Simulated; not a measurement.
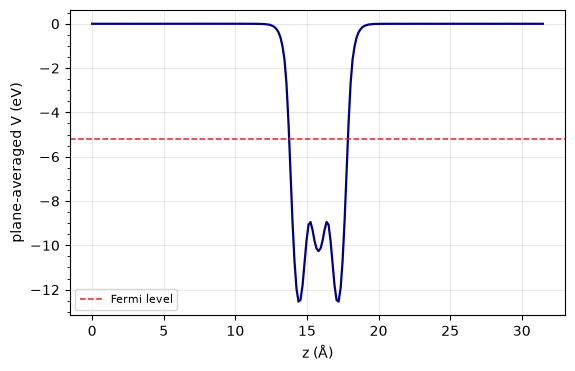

The picture shows: TiCl₃ (slab). Plane average of the electrostatic potential energy of an electron across the slab.

Spin-polarised.

Level of theory: DFT PBE+D3(BJ), scalar-relativistic, plane waves, PAW.

In a PAW calculation such maps are meaningful between the atoms, not at the nuclei.

**What is the work function?**

The potential is flat in the vacuum, 5.20 eV above the Fermi level; this is the work function, the same on both faces.

**What are the slab's thickness and the vacuum gap?**

The outermost nuclei are 2.8 Å apart, in 3 atomic planes; the rest of the cell's height, 28.8 Å, is vacuum.

Run time: the PBE+D3(BJ) cell relaxation behind this needed 1.7 min of wall time on 2 threads of Intel Xeon 6975P-C (Granite Rapids). Shared host; development build.
